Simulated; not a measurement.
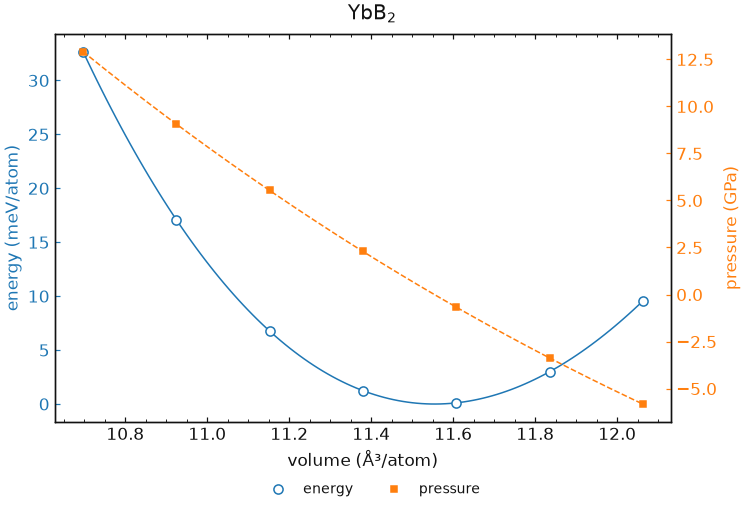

Figure. Energy and pressure against volume for YbB₂, space group P6/mmm (No. 191).

A third-order Birch–Murnaghan fit gives V0 = 11.55 Å³/atom, B0 = 146 GPa and B′ = 3.5. The energy is 32.64 meV/atom at volume 10.70 Å³/atom and 9.56 meV/atom at 12.06 Å³/atom; the lowest computed point is at volume 11.61 Å³/atom (0.11 meV/atom), and no other minimum shows. The pressure falls from 12.91 GPa at volume 10.70 Å³/atom to −5.82 GPa at 12.06 Å³/atom, and changes sign near 11.56 Å³/atom.

Calculation: plane-wave DFT, collinear spins; energies at scaled volumes of the given cell, shape and fractions fixed, counted from the fit's minimum, third-order Birch-Murnaghan fit. Level: PBE, collinear spin.

```json
{"setting": "k mesh", "value": "9×9×7"}
{"setting": "occupations", "value": "Fermi–Dirac"}
{"setting": "smearing width", "value": "0.05 eV"}
{"setting": "potentials", "value": "built-in PAW"}
{"setting": "wave cutoff", "value": "420 eV"}
{"setting": "density cutoff", "value": "1680 eV"}
```

Starting cell:
```
Yb B
1.0
     3.25030    0.00000    0.00000
    -1.62515    2.81484    0.00000
     0.00000    0.00000    3.73150
Yb B
1 2
Direct
  0.00000 0.00000 0.00000
  0.66667 0.33333 0.50000
  0.33333 0.66667 0.50000
```

Keep in mind: the atomic fractions, and in a volume scan the shape, are frozen while scaling, which makes layered, chain and framework solids too stiff.

Cost: the PBE equation of state behind this (3 atoms in its input) took 51 s on 2 threads of Intel Xeon at 2.7 GHz. The host was shared with other jobs. The program was a development build.
